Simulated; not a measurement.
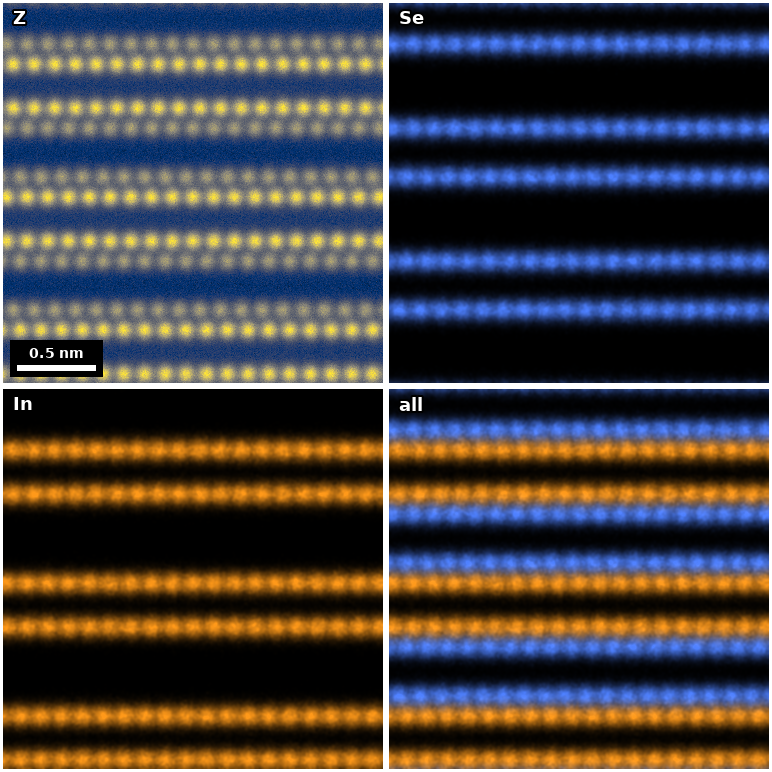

A crystal along [310]. Panel Z: Simulation: incoherent imaging, intensity Z^1.7 per atom, probe width 0.82 Å, thin sample. The probe carries 25 % of its weight in a tail 2.5 times as wide. The display is stretched by a gamma of 0.65; percentages refer to the linear signal. Shot noise was added. The other panels are simulated element maps (the number of atoms of one element along the beam, blurred by 1.1 Å, with counting noise; each on its own scale, no channelling); the last overlays them.

Describe the distribution of the elements over the columns.

The projected cell (1.31 × 8.43 Å, 93°) holds 4 columns: 2 of In and 2 of Se. No column is shared by two of the mapped elements. The brightest columns of the Z-contrast image hold In.

The crystal is InSe (R3m, No. 160). Structure: a calculation's input that goes back to an entry of the Crystallography Open Database (an earlier step may have relaxed or displaced it).

The PBEsol single point behind this (4 atoms in its input) took 1.9 min of wall time on 4 threads (processor not recorded). The program was a development build.
